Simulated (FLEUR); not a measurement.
**C: 5 runs along one coordinate**

System: C (4 atoms in the cell).
Method: Kohn-Sham DFT of a periodic cell, Xalpha, all-electron, no spin polarisation (FLEUR MaX-R8.1 (patched build s14)).

The 5 runs differ only in the geometry, by an even scaling of the cell at fixed fractional positions. The structure derives from an entry of the Crystallography Open Database.

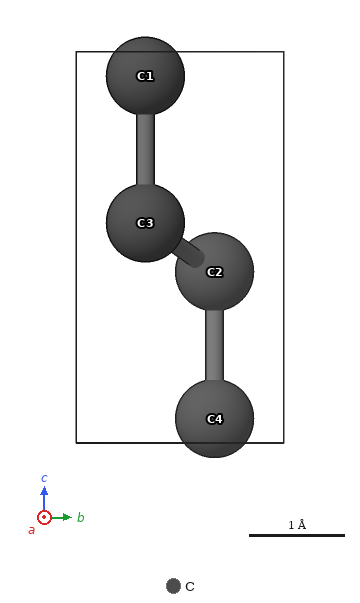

Figure 1. The structure of run 3 (ball-and-stick view of the cell of the calculation, along the a axis; atoms are numbered from 1 in the order of the input).

**Input of run 3**
```
<?xml version="1.0" encoding="UTF-8" standalone="no"?>
<fleurInput fleurInputVersion="0.39">
   <comment>
      C                                                                                                   
   </comment>
   <calculationSetup>
      <cutoffs Kmax="5.34" Gmax="16.6" GmaxXC="16.6" numbands="0"/>
      <scfLoop itmax="60" minDistance="0.00001" maxIterBroyd="15" imix="Anderson" alpha="0.05" precondParam="0.0" spinf="2.0"/>
      <coreElectrons ctail="T" frcor="F" kcrel="0" coretail_lmax="0"/>
      <xcFunctional name="x-a" relativisticCorrections="F"/>
      <magnetism jspins="1"/>
      <soc l_soc="F" theta="0.0" phi="0.0" spav="F"/>
      <expertModes spex="0" secvar="F"/>
      <geometryOptimization l_f="F" forcealpha="1.0" forcemix="BFGS" epsdisp="0.00001" epsforce="0.00001"/>
      <ldaU l_linMix="F" mixParam="0.05" spinf="1.0"/>
   </calculationSetup>
   <cell>
      <bzIntegration valenceElectrons="16.0" mode="hist" fermiSmearingEnergy="0.00183747">
         <kPointListSelection listName="default-1"/>
         <!-- k-points included here -->
         <xi:include xmlns:xi="http://www.w3.org/2001/XInclude" href="kpts.xml"> </xi:include>
      </bzIntegration>
      <!-- symmetry operations included here -->
      <xi:include xmlns:xi="http://www.w3.org/2001/XInclude" href="sym.xml"> </xi:include>
      <bulkLattice scale="1.0000000000">
         <bravaisMatrix>
            <row-1>    4.7660782588536597     0.0000000000000000     0.0000000000000000</row-1>
            <row-2>   -2.3830391294268298     4.1275448486208255     0.0000000000000000</row-2>
            <row-3>    0.0000000000000000     0.0000000000000000     7.7830260167775593</row-3>
         </bravaisMatrix>
      </bulkLattice>
   </cell>
   <atomSpecies>
      <species name="Carbon (C)" element="C" atomicNumber="6">
         <mtSphere radius="1.31" gridPoints="447" logIncrement="0.023"/>
         <atomicCutoffs lmax="8" lnonsphr="6"/>
         <electronConfig flipSpins="F">
            <coreConfig>(1s1/2)</coreConfig>
            <valenceConfig>(2s1/2) (2p1/2) (2p3/2)</valenceConfig>
            <stateOccupation state="(2p1/2)" spinUp="0.333333" spinDown="0.333333"/>
            <stateOccupation state="(2p3/2)" spinUp="0.666667" spinDown="0.666667"/>
         </electronConfig>
         <energyParameters s="2" p="2" d="3" f="4"/>
         <lo type="SCLO" l="0" n="2" eDeriv="2"/>
         <lo type="SCLO" l="1" n="2" eDeriv="2"/>
         <lo type="SCLO" l="2" n="3" eDeriv="2"/>
      </species>
   </atomSpecies>
   <atomGroups>
      <atomGroup species="Carbon (C)">
         <relPos label="                   1">-1.000/3.000 1.000/3.000 -1.000/16.000</relPos>
         <relPos label="                   2">1.000/3.000 -1.000/3.000 7.000/16.000</relPos>
         <relPos label="                   3">-1.000/3.000 1.000/3.000 -7.000/16.000</relPos>
         <relPos label="                   4">1.000/3.000 -1.000/3.000 1.000/16.000</relPos>
         <force calculate="T" relaxXYZ="TTT"/>
      </atomGroup>
   </atomGroups>
   <output dos="F" band="F" slice="F">
      <checks vchk="F" cdinf="F"/>
      <bandDOS minEnergy="-.5*Htr" maxEnergy="0.5*Htr" sigma="0.015" storeEVData="T"/>
      <vacuumDOS vacdos="F" integ="F" star="F" nstars="0" locx1="0.0" locy1="0.0" locx2="0.0" locy2="0.0" nstm="0" tworkf="0.0"/>
      <unfoldingBand unfoldBand="F" supercellX="1" supercellY="1" supercellZ="1"/>
      <plotting iplot="0" polar="F">
         <plot TwoD="T" vec1="  1.0  0.0  0.0" vec2="  0.0  1.0  0.0" vec3="  0.0  0.0  1.0" zero="  0.0  0.0  0.0" file="plot"/>
      </plotting>
      <chargeDensitySlicing numkpt="0" minEigenval="0.0" maxEigenval="0.0" nnne="0" pallst="F"/>
      <specialOutput eonly="F"/>
      <magneticCircularDichroism mcd="F" energyLo="-10.0" energyUp="0.0"/>
   </output>
  <!-- We include the file relax.xml here to enable relaxations (see documentation) -->
  <xi:include xmlns:xi="http://www.w3.org/2001/XInclude" href="relax.xml"> <xi:fallback/> </xi:include>
</fleurInput>
```

Command:
```bash
inpgen -f crystal.txt -profile fastHighL; fleur
```

Run 4 has the same physical settings and fractional positions; its lattice vectors (Å) are:
```
   2.555289    0.000000    0.000000
  -1.277645    2.212945    0.000000
   0.000000    0.000000    4.172798
```

**Results, with one run withheld**

```csv
run,volume per atom (Å³),"free energy per atom, from the lowest run given (meV)",gap on the mesh (eV)
1,5.332,47.77,2.81
2,5.445,24.40,2.88
3,5.672,0.00,3.01
4,5.899,?,?
5,6.012,10.09,3.18
```

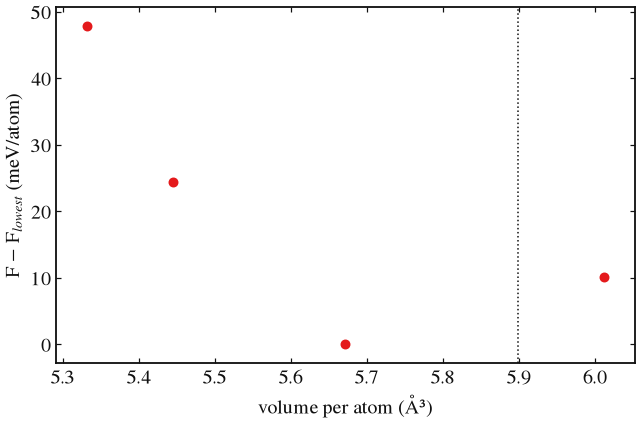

Figure 2. Free energy per atom of the runs given; the dotted line marks run 4.

Fit the runs given and predict run 4.

A quadratic polynomial in V^(−2/3) (the Birch–Murnaghan form), fitted to the 4 runs given, misses them by at most 0.02 meV per atom. With x = V^(−2/3) − 0.31690 Å⁻², it reads F = 4.2599 + 2150.3 x + 1.7672e+05 x² (meV per atom). At run 4 it gives 1.32 meV per atom, and the run itself gives 1.27. The fit has its minimum at 5.771 Å³ per atom, where V d²F/dV² gives 421 GPa. Cell shape and fractional positions are held, so this is the stiffness under even scaling; the relaxed bulk modulus wasn't computed. The gap on the mesh goes, without turning, from 2.81 eV in run 1 to 3.18 eV in run 5; run 4 has 3.13 eV. These are gaps of this functional on this mesh, which can miss the band edges; they aren't the measured gap.

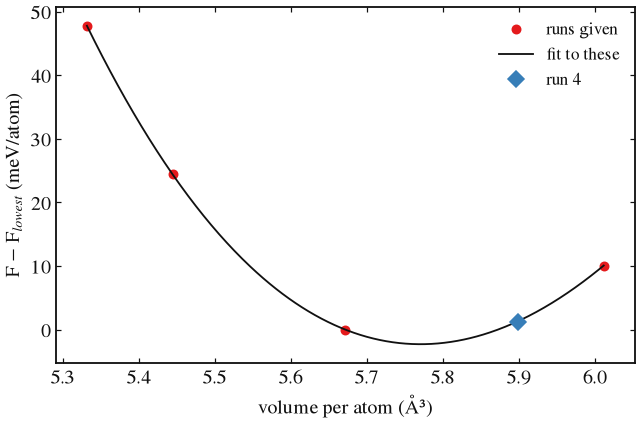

Figure 3. The fit and the withheld run.

**Output (run 4)**
```
Welcome to FLEUR        (www.flapw.de)
      MaX-Release 8.1          (www.max-centre.eu)

 ========== k-point set info ==========
 Selected k-point list: default-1
 k-point list type: mesh
 12 x 12 x 7
 Number of k points: 76

 ------------Calculation Setup---------------------------
 Number of OMP-threads    :            1
 Number of basis functions:          488
 Approximate size of matrices (H+S) per k-point:         0.004 GB
 --------------------------------------------------------

 Iteration:     1   Distance:      25.03544399 me/bohr^3

 Iteration:     2   Distance:      23.55768112 me/bohr^3

 Iteration:     3   Distance:       4.04088944 me/bohr^3

 Iteration:     4   Distance:       1.81648823 me/bohr^3

 Iteration:     5   Distance:       0.25205422 me/bohr^3

 Iteration:     6   Distance:       0.04458567 me/bohr^3

 Iteration:     7   Distance:       0.00887022 me/bohr^3

 Iteration:     8   Distance:       0.00068550 me/bohr^3

 Iteration:     9   Distance:       0.00057454 me/bohr^3

 Iteration:    10   Distance:       0.00002646 me/bohr^3

 Iteration:    11   Distance:       0.00001110 me/bohr^3

 Iteration:    12   Distance:       0.00000099 me/bohr^3

 ********************************************************************
 Run finished successfully
 Stop message:
   all done
 ********************************************************************
```

Run times: 5 timed runs behind this (Xalpha equation of state; inputs of 4 atoms) needed 28 to 35 s of wall time each (median 31 s), on one thread of AMD EPYC 7B13 (Zen 3). The hosts were shared with other jobs, which can slow a run.
